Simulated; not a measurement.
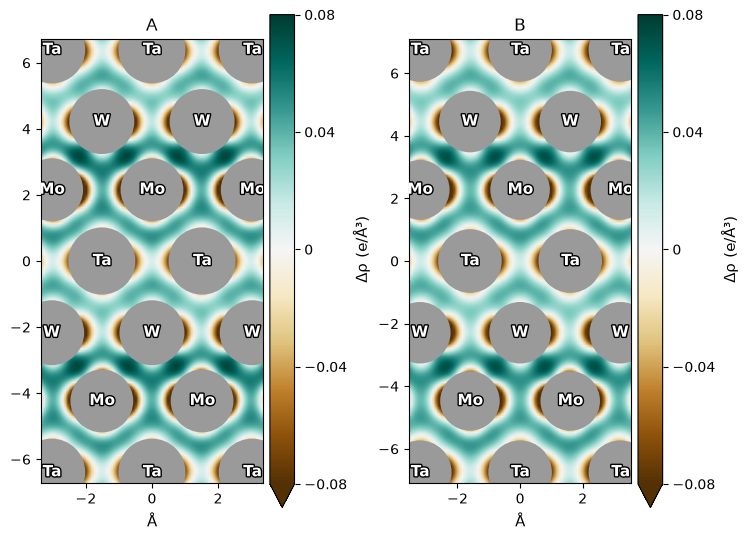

TaMoW: deformation density on the (010) plane of the conventional cell at two volumes, with the same fractional coordinates and one colour scale. Grey discs cover the cores.

Space group Fmm2. The cell comes from a database of computed structures, not from a measurement.

Computed with DFT LDA, scalar-relativistic, plane waves, PAW.

**Which panel is the larger cell, by how much, and what changes?**

B is the larger cell: A has 85 % of the volume of B.
- From B to A, Mo–W goes from 2.70 to 2.56 Å, and Δρ at its midpoint from +0.07 to +0.08 e/Å³.
- From B to A, Mo–Ta goes from 2.78 to 2.64 Å, and Δρ at its midpoint stays at +0.05 e/Å³.
- The pressure is −11 GPa in B and 43 GPa in A.
- The rearranged charge is 0.32 e an atom in B and 0.28 e in A.
- The scaled cell isn't relaxed: forces reach 0.4 eV/Å.

Run times: 2.4 min (base cell) and 2.4 min (scaled cell), on 1 thread of Arm Neoverse N1 (shared host).
